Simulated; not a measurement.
## Run report: WS2, geometry relaxation (part 2 of 2)

WS2 (slab, 3 atoms in the cell); DFT PBE+D3(BJ), scalar-relativistic, plane waves, PAW, no spin polarisation; cutoff 420 eV, 12×12×1 k-mesh, Gaussian smearing of 0.02 eV. The structure derives from an entry of the Crystallography Open Database.

Geometry of the input (Å; fractional positions):
```
3.1538  0.0000  0.0000
-1.5769  2.7313  0.0000
0.0000  0.0000  32.2996
S  0.3333  0.6667  0.4512
W  0.6667  0.3333  0.5000
S  0.3333  0.6667  0.5488
```

```
basis re-selected at this cell: Δ(F+E_penalty+E_count) = -3.392e-5 eV, ΔP = +0.000 N/m vs the last step (what re-selecting the basis moved, of the pressure what is left beyond the Pulay correction that the steps carried, after the strain that the cell walked since its last selection, with what the two solves' SCF thresholds leave and, on support functions, any second-order correction that the steps lacked; it is no measure of the basis error at this ecutwfc). This SCF's stress stands 1.05e-4 N/m from its target on what of the cell is left free (relax.cell.stress_2d_tol is 2.00e-2 N/m) and its largest allowed force component is 5.97e-4 eV/Å (relax.f_tol is 5.00e-3 eV/Å): within both
WARN: The output density's exchange-correlation potential varies sharply where the density is thin. Do not read a vacuum level from v_tot or v_xc, or from such a field of the output density. On a cell that repeats whose density bears no net charge and no dipole along the vacuum's axis use v_es (v_loc + v_h of the components); under efield.dipole_correction with no amplitude use v_es + v_field, which holds any external_charges[].barrier, or the levels of the report's work_function block, which leave it out; under a non-zero efield.amplitude the vacuum is tilted and has no level; on a cell that repeats and bears such a dipole with no correction it is tilted too, and efield.dipole_correction with no amplitude gives each side of its ramp a level where efield: is served; in a cell that repeats whose density bears a net charge (total_charge, or a fill off its count) it is curved and has none; of a slab under crystal.periodic whose density bears no net charge use v_es, which has a level on each side, short of where the two are joined; of another it falls or rises all the way out and has none; of a slab beside external_charges read slab_vacuum_level instead, which it has where they leave it neutral. The grid or the basis barely resolves most such structure, and the values can differ between equally converged runs; as a rule a tighter scf.convergence.dr2_threshold does not remove it. Where the density itself ripples (under the LDA too) a higher basis.ecutwfc lessens it. The files hold the spikes' plane waves up to the density's cutoff. Files: v_tot_of_output_density and the like, and their columns of v_z.tsv (output.write_potential); v_xc_of_output_density and the like, and their columns of v_comp_z.tsv (output.write_potential_components). Measured: with its Gaussian average of σ = 0.25 Å subtracted twice, the exchange-correlation potential is over 0.1 eV at 4 of the grid points where the equally averaged density (valence and model cores) is under 1e-3 e/Å³, and 0.156 eV at the most among them, at an averaged density of 5.9e-10 e/Å³. See output.write_potential in the manual, Limitations
SCF converged after 6 iterations
Free energy (F): -12192.358475 eV
Harris-Foulkes:  -12192.358475 eV  (|F-HF|=9.68e-10)
Internal energy: -12192.358475 eV  (E = F + TS)
E sigma→0 (E₀):  -12192.358475 eV
Fermi energy:    -4.726301 eV
--- Per-component energies (eV) ---
  E_band       = -622.083809
  E_kinetic    = 666.302225
  E_local      = -48537.959144  (includes V_loc(G=0)·N_el)
  E_nonlocal   = 57.290637
  E_hartree    = 23871.167116
  E_xc         = -462.121347
  E_vxc        = -414.959960  (∫ρ·V_xc dr)
  E_paw        = -9763.127909  (= ΣΔE_a)
  E_vpaw       = -135.091700  (= ΣTr[D̂ρ^β])
  E_aug_tail   = -0.000062  (compensation charges beyond the density's cutoff)
  E_ewald      = 21977.019636
  E_disp       = -0.929627  (pairwise vdW)
  E_smearing   = -0.000000  (= −TS)
  E_closure    = -0.000000  (closes the sum)
  Σ components = -12192.358475   (vs F -12192.358475, Δ=0.00e0)
--- Forces (eV/Å), atoms counted from 1 ---
  atom   1  S      0.00000000     0.00000000     0.00059681
  atom   2  W      0.00000000    -0.00000000     0.00000000
  atom   3  S     -0.00000000     0.00000000    -0.00059681
  max |Σ_I F_I| component: 2.34e-17 eV/Å
--- 2D stress c σ (N/m, compression-positive) ---
        0.000105       0.000000       0.000000
        0.000000       0.000105      -0.000000
        0.000000      -0.000000       0.000000
  P = ½ c Tr σ = 0.0001 N/m
--- Band table (eV; the first three rows and the last of 19) ---
  k-point 0: bands = ["-79.6163", "-43.9111", "-43.7333", "-43.7333", "-20.5164", "-18.8831", "-12.1070", "-8.5008", "-8.5008", "-7.8800", "-7.2531", "-7.2531", "-5.8192", "-2.7468", "-2.7468", "-2.6150", "-2.6150"]
  k-point 1: bands = ["-79.6151", "-43.9066", "-43.7579", "-43.7390", "-20.3990", "-18.8392", "-11.9660", "-8.8049", "-8.3854", "-8.2501", "-7.4379", "-7.0917", "-5.8683", "-2.9121", "-2.8493", "-2.7191", "-2.5305"]
  k-point 2: bands = ["-79.6117", "-43.8944", "-43.8248", "-43.7546", "-20.0643", "-18.7144", "-11.5866", "-9.5080", "-8.8917", "-8.0678", "-7.8679", "-7.1090", "-6.1103", "-3.3440", "-2.9423", "-2.8380", "-2.0374"]
  k-point 18: bands = ["-79.5953", "-44.0008", "-43.9660", "-43.8359", "-17.9975", "-17.9265", "-11.5107", "-11.0866", "-10.2139", "-9.5818", "-8.9743", "-8.1157", "-5.6864", "-3.7662", "-2.3939", "-1.6157", "-0.0476"]
--- Relaxed structure (3 steps of the walk, 3 accepted, 1 SCFs on fresh bases) ---
  F+E_penalty+E_count = -12192.35847513 eV   max|allowed force component| = 5.968e-4 eV/Å   (the final SCF, on the basis selected at the relaxed cell)
  cell:  # Å, volume = 279.2111 Å³
    - [3.1593823597145123, 2.8918618720280277e-11, -5.102076700567178e-84]
    - [-1.5796911798823006, 2.7361053837667333, 1.0198484604738318e-83]
    - [-5.22530902924096e-83, 9.043796859257251e-83, 32.2996392941]
  atoms:
    - { symbol: S, position: [0.3333333333333333, 0.6666666666666666, 0.4512038790396569] }
    - { symbol: W, position: [0.6666666666666665, 0.3333333333333333, 0.5] }
    - { symbol: S, position: [0.3333333333333333, 0.6666666666666666, 0.548796120960343] }
```

### Trajectory as extended XYZ (Å, eV, eV/Å), 4 frames, from step=1 to step=4
```
3
Lattice="3.1538 0.0000 0.0000 -1.5769 2.7313 0.0000 0.0000 0.0000 32.2996" Properties=species:S:1:pos:R:3:forces:R:3 step=1 energy=-12192.35796
S     0.0000    1.8208   14.5749    0.0000   0.0000  -0.0633
W     1.5769    0.9104   16.1498    0.0000   0.0000   0.0000
S     0.0000    1.8208   17.7247    0.0000   0.0000   0.0633
3
Lattice="3.1605 0.0000 0.0000 -1.5803 2.7371 0.0000 0.0000 0.0000 32.2996" Properties=species:S:1:pos:R:3:forces:R:3 step=2 energy=-12192.35842
S     0.0000    1.8247   14.5736    0.0000   0.0000   0.0111
W     1.5803    0.9124   16.1498    0.0000   0.0000   0.0000
S     0.0000    1.8247   17.7260    0.0000   0.0000  -0.0111
3
Lattice="3.1594 0.0000 0.0000 -1.5797 2.7361 0.0000 0.0000 0.0000 32.2996" Properties=species:S:1:pos:R:3:forces:R:3 step=3 energy=-12192.35844
S     0.0000    1.8241   14.5737    0.0000   0.0000   0.0006
W     1.5797    0.9120   16.1498    0.0000   0.0000   0.0000
S     0.0000    1.8241   17.7259    0.0000   0.0000  -0.0006
3
Lattice="3.1594 0.0000 0.0000 -1.5797 2.7361 0.0000 0.0000 0.0000 32.2996" Properties=species:S:1:pos:R:3:forces:R:3 step=4 energy=-12192.35848
S     0.0000    1.8241   14.5737    0.0000   0.0000   0.0006
W     1.5797    0.9120   16.1498    0.0000   0.0000   0.0000
S     0.0000    1.8241   17.7259    0.0000   0.0000  -0.0006
```

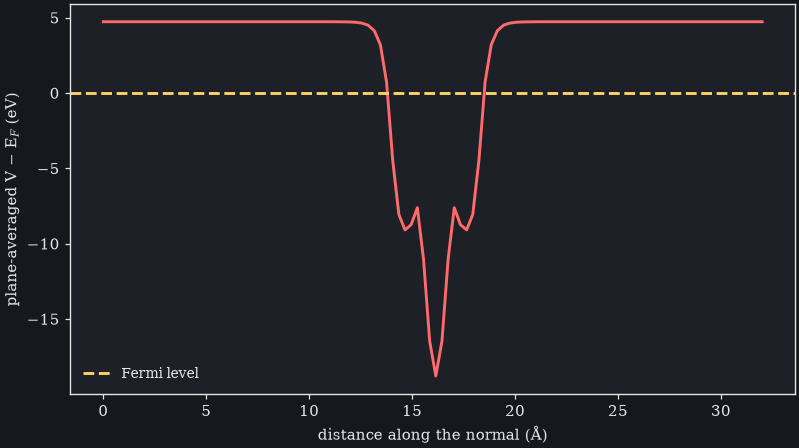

**Figure 1.** Plane average of the electrostatic potential energy of an electron across the cell, from the Fermi level. The vacuum level lies 4.73 eV above the Fermi level.

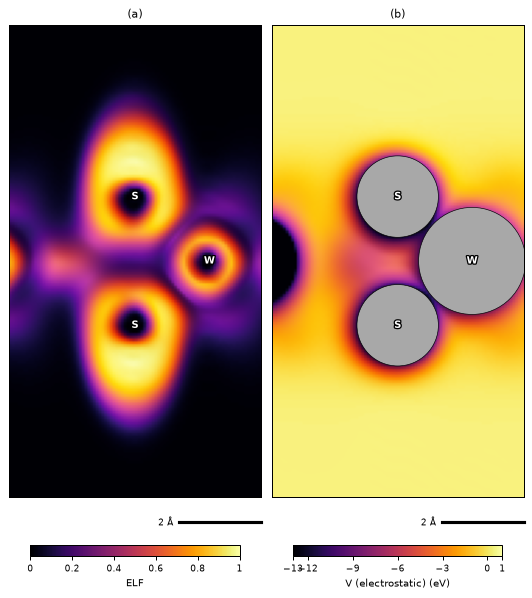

**Figure 2.** (a) electron localisation function; (b) electrostatic potential (local pseudopotential plus Hartree) felt by an electron on the (110) plane of the calculation cell, a cut from vacuum to vacuum. Grey discs, where drawn, cover atomic cores. Atoms in the plane: S and W. W–S (2.41 Å): the ELF is about 0.50 at the midpoint. The strong features right at W lie inside the PAW spheres (semicore, d or f shells) and say nothing about bonding. The plotted fields are those of the smooth pseudo-waves, so they aren't physical inside the PAW spheres.

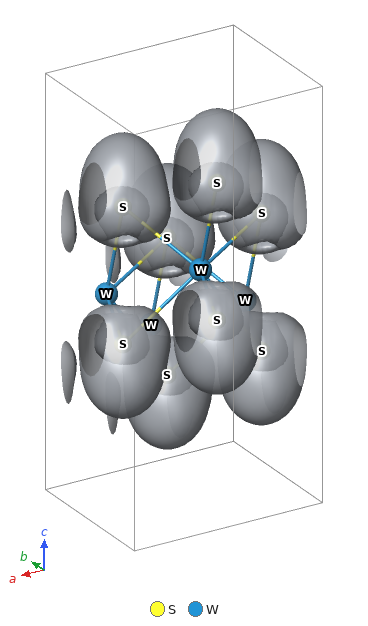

**Figure 3.** Isosurface of the electron localisation function at 0.75 (grey), seen at an oblique angle. Core shells and regions of very low density are left out. Sticks mark near contacts. Counts are for one cell; the picture repeats the cell along the surface. Along the contacts the grid gives the following. W–S (2.41 Å): the ELF is about 0.50 at the midpoint.

### Key numbers

- outcome: converged
- electrons treated: 26
- free energy: −12192.3585 eV
- vacuum level above the Fermi level, top face: 4.73 eV
- vacuum level above the Fermi level, bottom face: 4.73 eV
- Fermi energy: −4.726 eV
- gap on the k-point mesh: 1.92 eV
- final volume: 279.21 Å³
- vacuum level above the Fermi level (upper face): 4.73 eV
- largest force (length of the vector) at the end: 0.001 eV/Å
- hardware: 1 thread of Intel Xeon @ 2.90GHz (Ice Lake), 192 GiB of memory available, shared host
- wall time: 42 s
- peak memory: 0.53 GiB

### Notes

Warnings of the run: the exchange-correlation potential is rough where the density is thin. Spin–orbit coupling is left out, which matters for W.
